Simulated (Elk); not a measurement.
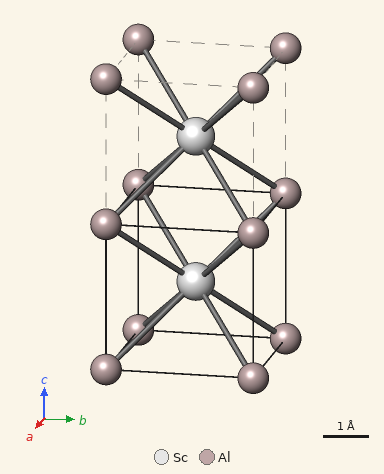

Ball-and-stick representation of a periodic structure, projected slightly off an axis. The drawing covers 1×1×2 cells, and the solid lines enclose one conventional unit cell.

Caption:

The stoichiometry is ScAl. Its lattice is primitive cubic, its space group Pm-3m (No. 221). The arrangement is known as caesium chloride (CsCl, B2) type. Counting shared atoms by their share gives 1 Sc, 1 Al, or 2 atoms. About every Sc there are eight Al in a cubic arrangement at about 2.9 Å. Around each Al lie eight Sc in a cubic arrangement at about 2.9 Å. The bonds build a three-dimensional framework.

The structure comes from a structure listed in the Materials Project. Earlier steps of the study may have refined or changed the cell and positions. It was set up as input for a calculation with Elk.

The Elk run behind this (2 atoms in its input) lasted 4.6 min of wall time on one thread of Intel Xeon Platinum 8488C (Sapphire Rapids). Launch command: `OMP_NUM_THREADS=1 elk`. The host was shared with other jobs, which can slow a run.
